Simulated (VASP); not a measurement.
## Run report: ZrO$_{2}$, band-structure calculation

System: ZrO$_{2}$ (P4₂/nmc, 6 atoms in the cell).
Method: DFT, PBE, plane waves, PAW (VASP 6.6.1).

The structure derives from a Materials Project entry. The geometry comes from this level: r2SCAN (a point of a series of strains). It belongs to a series of runs on one base structure; here: hydrostatic strain -1.0%.

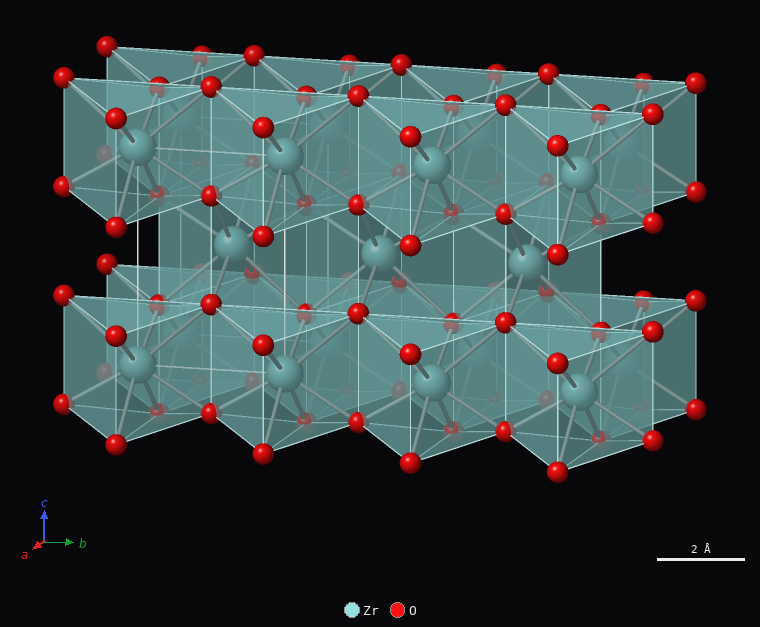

Fig. 1: The structure as given in the input (polyhedral view of the cell of the calculation, repeated 1 × 3 × 1, seen slightly off an axis; polyhedra are completed across the faces of the cell).

## INCAR
```
ENCUT = 520.000000
SIGMA = 0.020000
EDIFF = 1.00e-07
GGA = PE
PREC = Accurate
IBRION = -1
ISIF = 2
ISMEAR = -1
NBANDS = 33
NELM = 120
NSW = 0
LASPH = .TRUE.
LCHARG = .TRUE.
LELF = .TRUE.
LWAVE = .FALSE.
LREAL = .FALSE.
```

## KPOINTS
```
KPOINTS created by Atomic Simulation Environment
0
Gamma
8 8 6
0 0 0
```

## KPOINTS_OPT
```
special points
7
Reciprocal
0.0000000000 0.0000000000 0.0000000000 1
0.0000000000 0.5000000000 0.0000000000 1
0.5000000000 0.5000000000 0.0000000000 1
0.0000000000 0.0000000000 0.5000000000 1
0.0000000000 0.5000000000 0.5000000000 1
0.5000000000 0.5000000000 0.5000000000 1
-0.5000000000 -0.5000000000 0.4895830000 1
```

## POSCAR
```
Zr O
 1.0000000000000000
     3.5650182536999999    0.0000000000000000    0.0000000000000000
     0.0000000000000000    3.5650182536999999    0.0000000000000000
     0.0000000000000000    0.0000000000000000    5.1748882163000003
 Zr  O
   2   4
Cartesian
  0.0000000000000000  0.0000000000000000  0.0000000000000000
  1.7825091268500000  1.7825091268500000  2.5874441081500001
 -0.0000000000000000  1.7825091268500000  1.5378607161772584
 -0.0000000000000000  1.7825091268500000  4.1253048243272588
  1.7825091268500000 -0.0000000000000000  3.6370275001227417
  1.7825091268500000 -0.0000000000000000  1.0495833919727418
```

Launched with:
```bash
mpirun -np 1 vasp_std
```

## OSZICAR
```
N       E                     dE             d eps       ncg     rms          rms(c)
DAV:   1     0.419109351455E+03    0.41911E+03   -0.27241E+04  3960   0.149E+03
DAV:   2    -0.405778970911E+02   -0.45969E+03   -0.43856E+03  5091   0.409E+02
DAV:   3    -0.679674074048E+02   -0.27390E+02   -0.27228E+02  5813   0.932E+01
DAV:   4    -0.693580489127E+02   -0.13906E+01   -0.13892E+01  5729   0.164E+01
DAV:   5    -0.693824215310E+02   -0.24373E-01   -0.24372E-01  5325   0.222E+00    0.379E+01
DAV:   6    -0.571612617990E+02    0.12221E+02   -0.48799E+01  4835   0.462E+01    0.138E+01
DAV:   7    -0.572642565704E+02   -0.10299E+00   -0.37069E+00  5759   0.102E+01    0.999E+00
DAV:   8    -0.572616672597E+02    0.25893E-02   -0.68112E-01  4653   0.567E+00    0.269E+00
DAV:   9    -0.572294937705E+02    0.32173E-01   -0.17999E-01  5053   0.236E+00    0.698E-01
DAV:  10    -0.572318880154E+02   -0.23942E-02   -0.20219E-02  4637   0.122E+00    0.681E-01
DAV:  11    -0.572310769391E+02    0.81108E-03   -0.34715E-03  4887   0.514E-01    0.429E-02
DAV:  12    -0.572311032570E+02   -0.26318E-04   -0.23708E-04  5367   0.938E-02    0.437E-02
DAV:  13    -0.572311092902E+02   -0.60332E-05   -0.13696E-05  4810   0.265E-02    0.875E-03
DAV:  14    -0.572311101892E+02   -0.89901E-06   -0.19224E-06  5034   0.953E-03    0.801E-04
DAV:  15    -0.572311102856E+02   -0.96336E-07   -0.20044E-07  4143   0.254E-03
   1 F= -.57231110E+02 E0= -.57231110E+02  d E =-.189037E-11
       N       E                     dE             ncg
DAV:   1     0.548884781952E+04   -0.88951E+04      462
DAV:   2     0.240123245575E+04   -0.30876E+04      536
DAV:   3     0.219166820607E+04   -0.20956E+03      759
DAV:   4     0.218296509096E+04   -0.87031E+01      593
DAV:   5     0.218267109475E+04   -0.29400E+00      688
DAV:   6     0.218266904403E+04   -0.20507E-02      545
DAV:   7     0.218266900863E+04   -0.35404E-04      703
DAV:   8     0.218266900825E+04   -0.37615E-06      513
DAV:   9     0.218266900825E+04   -0.65866E-08      416
```

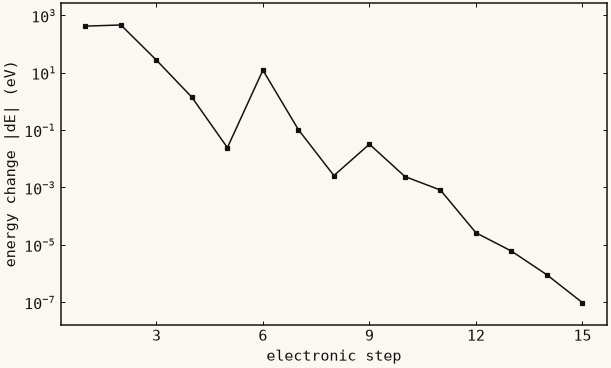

Fig. 2: Convergence of the self-consistent field: energy change |dE| against the electronic step. It takes 15 electronic steps. The density is held fixed in the first few steps, and dE rises again when its update begins.

## Parts of OUTCAR
```
k-points           NKPTS =     60   k-points in BZ     NKDIM =     60   number of bands    NBANDS=     33

   NELECT =      48.0000    total number of electrons

   dimension x,y,z NGX =    28 NGY =   28 NGZ =   40
   dimension x,y,z NGXF=    56 NGYF=   56 NGZF=   80

  energy-cutoff  :      520.00
  volume of cell :       65.77
      direct lattice vectors                 reciprocal lattice vectors
     3.565018254  0.000000000  0.000000000     0.280503473  0.000000000  0.000000000
     0.000000000  3.565018254  0.000000000     0.000000000  0.280503473  0.000000000
     0.000000000  0.000000000  5.174888216     0.000000000  0.000000000  0.193240889

 k-points in reciprocal lattice and weights: KPOINTS created by Atomic Simulation Env
   0.00000000  0.00000000  0.00000000       0.003
   0.12500000  0.00000000  0.00000000       0.010
   0.25000000  0.00000000  0.00000000       0.010
   0.37500000  0.00000000  0.00000000       0.010
   0.50000000  0.00000000  0.00000000       0.005
   0.12500000  0.12500000  0.00000000       0.010
   0.25000000  0.12500000  0.00000000       0.021
   0.37500000  0.12500000  0.00000000       0.021
   0.50000000  0.12500000  0.00000000       0.010
   0.25000000  0.25000000  0.00000000       0.010
   0.37500000  0.25000000  0.00000000       0.021
   0.50000000  0.25000000  0.00000000       0.010
   0.37500000  0.37500000  0.00000000       0.010
   0.50000000  0.37500000  0.00000000       0.010
   0.50000000  0.50000000  0.00000000       0.003
   0.00000000  0.00000000  0.16666667       0.005
   0.12500000  0.00000000  0.16666667       0.021
   0.25000000  0.00000000  0.16666667       0.021
   0.37500000  0.00000000  0.16666667       0.021
   0.50000000  0.00000000  0.16666667       0.010
   0.12500000  0.12500000  0.16666667       0.021
   0.25000000  0.12500000  0.16666667       0.042
   0.37500000  0.12500000  0.16666667       0.042
   0.50000000  0.12500000  0.16666667       0.021
   0.25000000  0.25000000  0.16666667       0.021
   0.37500000  0.25000000  0.16666667       0.042
   0.50000000  0.25000000  0.16666667       0.021
   0.37500000  0.37500000  0.16666667       0.021
   0.50000000  0.37500000  0.16666667       0.021
   0.50000000  0.50000000  0.16666667       0.005
   0.00000000  0.00000000  0.33333333       0.005
   0.12500000  0.00000000  0.33333333       0.021
   0.25000000  0.00000000  0.33333333       0.021
   0.37500000  0.00000000  0.33333333       0.021
   0.50000000  0.00000000  0.33333333       0.010
   0.12500000  0.12500000  0.33333333       0.021
   0.25000000  0.12500000  0.33333333       0.042
   0.37500000  0.12500000  0.33333333       0.042
   0.50000000  0.12500000  0.33333333       0.021
   0.25000000  0.25000000  0.33333333       0.021
   0.37500000  0.25000000  0.33333333       0.042
   0.50000000  0.25000000  0.33333333       0.021
   0.37500000  0.37500000  0.33333333       0.021
   0.50000000  0.37500000  0.33333333       0.021
   0.50000000  0.50000000  0.33333333       0.005
   0.00000000  0.00000000  0.50000000       0.003
   0.12500000  0.00000000  0.50000000       0.010
   0.25000000  0.00000000  0.50000000       0.010
   0.37500000  0.00000000  0.50000000       0.010
   0.50000000  0.00000000  0.50000000       0.005
   0.12500000  0.12500000  0.50000000       0.010
   0.25000000  0.12500000  0.50000000       0.021
   0.37500000  0.12500000  0.50000000       0.021
   0.50000000  0.12500000  0.50000000       0.010
   0.25000000  0.25000000  0.50000000       0.010
   0.37500000  0.25000000  0.50000000       0.021
   0.50000000  0.25000000  0.50000000       0.010
   0.37500000  0.37500000  0.50000000       0.010
   0.50000000  0.37500000  0.50000000       0.010
   0.50000000  0.50000000  0.50000000       0.003

 E-fermi :   7.1047

 k-point     1 :       0.0000    0.0000    0.0000
  band No.  band energies     occupation
      1     -40.6815      2.00000
      2     -40.6212      2.00000
      3     -19.3183      2.00000
      4     -18.7178      2.00000
      5     -18.7178      2.00000
      6     -18.5855      2.00000
      7     -18.5534      2.00000
      8     -18.5534      2.00000
      9     -11.0192      2.00000
     10      -9.7413      2.00000
     11      -9.0239      2.00000
     12      -8.7424      2.00000
     13       1.5710      2.00000
     14       1.8836      2.00000
     15       2.0237      2.00000
     16       2.0237      2.00000
     17       4.1740      2.00000
     18       4.1740      2.00000
     19       5.3748      2.00000
     20       5.3748      2.00000
     21       6.0191      2.00000
     22       6.4769      2.00000
     23       6.5544      2.00000
     24       6.5544      2.00000
     25      10.7599      0.00000
     26      11.2616      0.00000
     27      11.8575      0.00000
     28      12.0277      0.00000
     29      13.3615      0.00000
     30      13.7352      0.00000
     31      14.8295      0.00000
     32      14.8295      0.00000
     33      16.6075      0.00000

 k-point     2 :       0.1250    0.0000    0.0000
  band No.  band energies     occupation
      1     -40.6764      2.00000
      2     -40.6207      2.00000
      3     -19.2804      2.00000
      4     -18.7926      2.00000
      5     -18.7087      2.00000
      6     -18.6388      2.00000
      7     -18.5932      2.00000
      8     -18.5567      2.00000
      9     -10.8611      2.00000
     10      -9.6709      2.00000
     11      -9.0589      2.00000
     12      -8.8108      2.00000
     13       1.5270      2.00000
     14       1.9582      2.00000
     15       2.1293      2.00000
     16       2.4892      2.00000
     17       3.9784      2.00000
     18       4.1698      2.00000
     19       5.2233      2.00000
     20       5.3143      2.00000
     21       5.9980      2.00000
     22       6.2485      2.00000
     23       6.4743      2.00000
     24       6.5171      2.00000
     25      11.0342      0.00000
     26      11.3736      0.00000
     27      11.7752      0.00000
     28      12.0419      0.00000
     29      13.4468      0.00000
     30      14.0888      0.00000
     31      14.5567      0.00000
     32      14.8620      0.00000
     33      16.2530      0.00000

 k-point     3 :       0.2500    0.0000    0.0000
  band No.  band energies     occupation
      1     -40.6632      2.00000
      2     -40.6204      2.00000
      3     -19.1782      2.00000
      4     -18.9548      2.00000
      5     -18.8343      2.00000
      6     -18.6839      2.00000
      7     -18.6354      2.00000
      8     -18.5674      2.00000
      9     -10.4680      2.00000
     10      -9.5464      2.00000
     11      -9.1379      2.00000
     12      -8.9607      2.00000
     13       1.7791      2.00000
     14       2.1318      2.00000
     15       2.4380      2.00000
     16       3.3121      2.00000
     17       3.6599      2.00000
     18       4.1839      2.00000
     19       4.8063      2.00000
     20       5.0279      2.00000
     21       5.6006      2.00000
     22       5.9411      2.00000
     23       6.4004      2.00000
     24       6.5781      2.00000
     25      11.4507      0.00000
     26      11.5431      0.00000
     27      11.5638      0.00000
     28      12.0844      0.00000
     29      13.7664      0.00000
     30      13.8746      0.00000
     31      14.8923      0.00000
     32      14.9694      0.00000
     33      15.4405      0.00000

 k-point     4 :       0.3750    0.0000    0.0000
  band No.  band energies     occupation
      1     -40.6466      2.00000
      2     -40.6235      2.00000
      3     -19.0995      2.00000
      4     -19.0871      2.00000
      5     -18.9706      2.00000
      6     -18.7228      2.00000
      7     -18.6501      2.00000
      8     -18.5870      2.00000
      9     -10.0240      2.00000
     10      -9.5420      2.00000
     11      -9.1939      2.00000
     12      -9.0808      2.00000
     13       2.1976      2.00000
     14       2.2809      2.00000
     15       2.9248      2.00000
     16       3.4450      2.00000
     17       4.2087      2.00000
     18       4.2809      2.00000
     19       4.3726      2.00000
     20       4.5451      2.00000
     21       4.9743      2.00000
     22       5.7518      2.00000
     23       6.3842      2.00000
     24       6.5811      2.00000
     25      11.2976      0.00000
     26      11.3075      0.00000
     27      11.9686      0.00000
     28      12.1371      0.00000
     29      13.3978      0.00000
     30      14.0522      0.00000
     31      14.7125      0.00000
     32      15.0782      0.00000
     33      15.1883      0.00000

 k-point     5 :       0.5000    0.0000    0.0000
  band No.  band energies     occupation
      1     -40.6322      2.00000
      2     -40.6322      2.00000
      3     -19.1440      2.00000
      4     -19.1440      2.00000
      5     -18.8509      2.00000
      6     -18.8509      2.00000
      7     -18.6157      2.00000
      8     -18.6157      2.00000
      9      -9.7017      2.00000
     10      -9.7017      2.00000
     11      -9.1644      2.00000
     12      -9.1644      2.00000
     13       2.3310      2.00000
     14       2.3310      2.00000
     15       3.5421      2.00000
     16       3.5421      2.00000
     17       3.9388      2.00000
     18       3.9388      2.00000
     19       4.5297      2.00000
     20       4.5297      2.00000
     21       5.1815      2.00000
     22       5.1815      2.00000
     23       6.4975      2.00000
     24       6.4975      2.00000
     25      11.1919      0.00000
     26      11.1919      0.00000
     27      12.1349      0.00000
     28      12.1349      0.00000
     29      13.5336      0.00000
     30      13.5336      0.00000
     31      14.8926      0.00000
     32      14.8926      0.00000
     33      15.5340      0.00000

 [... the levels of 54 k-points are left out ...]

 k-point    60 :       0.5000    0.5000    0.5000
  band No.  band energies     occupation
      1     -40.6132      2.00000
      2     -40.6132      2.00000
      3     -19.1122      2.00000
      4     -19.1122      2.00000
      5     -19.1122      2.00000
      6     -19.1122      2.00000
      7     -18.7358      2.00000
      8     -18.7358      2.00000
      9      -9.1812      2.00000
     10      -9.1812      2.00000
     11      -9.1812      2.00000
     12      -9.1812      2.00000
     13       2.3267      2.00000
     14       2.3267      2.00000
     15       2.6417      2.00000
     16       2.6417      2.00000
     17       4.7909      2.00000
     18       4.7909      2.00000
     19       4.7909      2.00000
     20       4.7909      2.00000
     21       5.2830      2.00000
     22       5.2830      2.00000
     23       6.6416      2.00000
     24       6.6416      2.00000
     25      11.9622      0.00000
     26      11.9622      0.00000
     27      12.3079      0.00000
     28      12.3079      0.00000
     29      13.3737      0.00000
     30      13.3737      0.00000
     31      13.3737      0.00000
     32      13.3737      0.00000
     33      15.0214      0.00000

  Total        4.6574897      4.6574897      3.6355476      0.0000000      0.0000000     -0.0000000
  in kB      113.4587514    113.4587514     88.5637351      0.0000000      0.0000000     -0.0000000
  external PRESSURE =     105.1604127 kB  Pullay stress =       0.0000000 kB

 POSITION                                       TOTAL-FORCE (eV/Angst)
 -----------------------------------------------------------------------------------
      0.00000      0.00000      0.00000         0.000000     -0.000000     -0.000000
      1.78251      1.78251      2.58744        -0.000000     -0.000000     -0.000000
      0.00000      1.78251      1.53786         0.000000     -0.000000     -0.041606
      0.00000      1.78251      4.12530         0.000000     -0.000000     -0.041606
      1.78251      0.00000      3.63703         0.000000      0.000000      0.041606
      1.78251      0.00000      1.04958         0.000000     -0.000000      0.041606
 -----------------------------------------------------------------------------------
    total drift:                                0.000000      0.000000      0.000000

  FREE ENERGIE OF THE ION-ELECTRON SYSTEM (eV)
  ---------------------------------------------------
  free  energy   TOTEN  =       -57.2311102856 eV

  energy  without entropy=      -57.2311102856  energy(sigma->0) =      -57.23111029
```

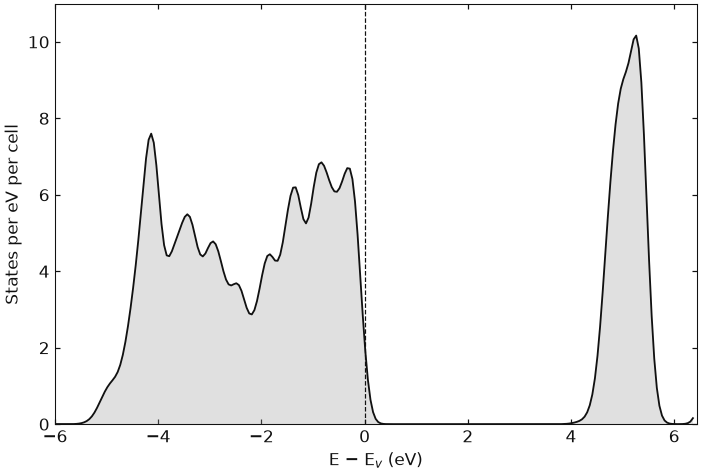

Fig. 3: Density of states (the curve is built from the levels of the k mesh with Gaussians 0.3 eV wide, which also blur the band edges), with energies from the valence-band top. There is a gap of 4.12 eV on the k-point mesh. Small ripples come from the finite k-point mesh.

## Key numbers

- outcome: converged
- space group (tolerance 0.01 Å): P4₂/nmc (137)
- electrons treated: 48
- free energy: −57.2311 eV
- Fermi energy: 7.105 eV
- band gap: 4.12 eV
- pressure: 10.52 GPa
- largest force (length of the vector): 0.042 eV/Å
- hardware: 1 CPU thread, shared host
- wall time: 2.6 min
- peak memory: 0.3 GiB

The cell is under a pressure of 10.5 GPa at this level, so it is not at its volume of zero pressure.

Hardware: one MPI rank of Intel Xeon Platinum 8488C. The machine was shared with other jobs.
